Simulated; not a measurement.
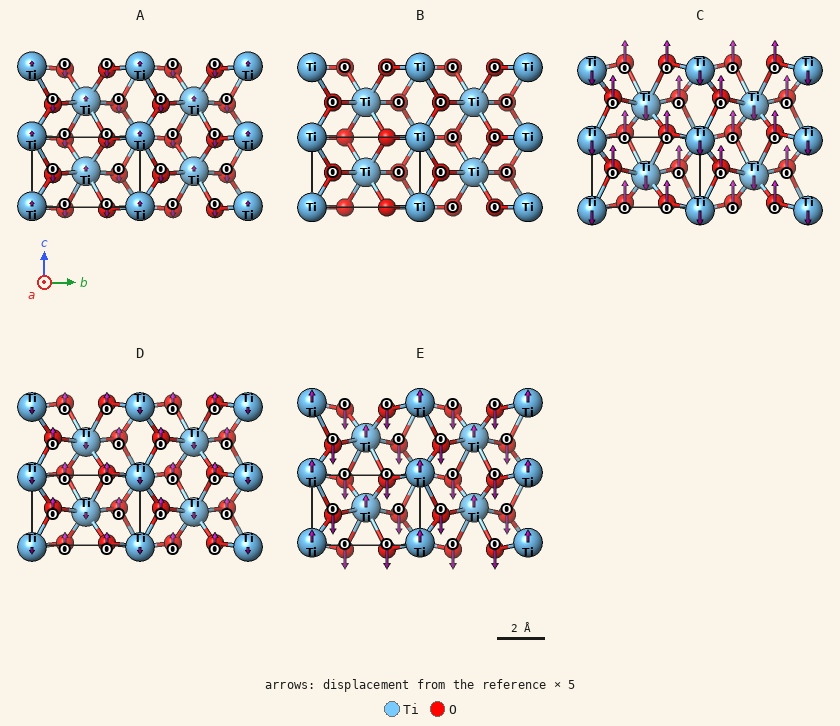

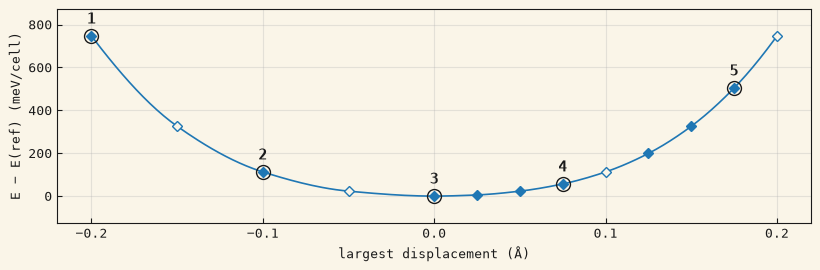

Energy scan for crystalline TiO2 (P4_2/mnm), in which a normal mode at the zone centre is frozen in with the cell fixed, the amplitude being the largest displacement of an atom. The frames are shuffled; the numbered points of the plot belong to them. Hollow markers are points alike by symmetry, not computed again. A ball-and-stick model of the cell of the calculation, repeated 1 × 2 × 2 with one cell outlined, seen along the a axis. Purple arrows: displacements from the reference.

Level of theory: DFT PBE+U, scalar-relativistic, plane waves, PAW. Set-up: plane-wave cutoff 420 eV; k-point mesh 6 × 6 × 10; occupations gaussian; smearing width 0.05 eV; U Ti 4.0 eV; no spin polarisation. Energies (free energies at the smearing named) are counted from the relaxed crystal.

Which frame belongs to which numbered point?

Point 1 is frame C (the amplitude −0.20 Å, 747 meV/cell); 2 is frame D (the amplitude −0.10 Å, 113 meV/cell); 3 is frame B (the amplitude 0.00 Å, 0 meV/cell); 4 is frame A (the amplitude 0.075 Å, 57 meV/cell); 5 is frame E (the amplitude 0.175 Å, 504 meV/cell). The harmonic wavenumber of the mode is 210 cm⁻¹, a stable vibration. Of the computed points the lowest is at the amplitude 0.00 Å, 0 meV/cell. The end points stand at 747 meV/cell (−0.20 Å) and 747 meV/cell (0.20 Å). The well is symmetric. At the highest point the shortest interatomic distance is 1.73 Å, against 1.97 Å in the reference. The distortion takes the space group from P4_2/mnm to P4_2nm.

Wall times, where recorded: PBE+U single point (9 runs, 6 atoms), 12 to 19 s each; PBE+U phonon run, 2.4 min. They ran on 2 threads of Intel Xeon at 2.5 GHz (Skylake/Cascade Lake). Launch command: `dft run input.yaml --threads 2 --pin off --max-ram 5120MiB --backend cpu --events-out ev --progress --plain --runs-dir out`. The times give a sense of scale, and aren't a controlled comparison. The hosts were shared, so the times are rough. The program was a development build.
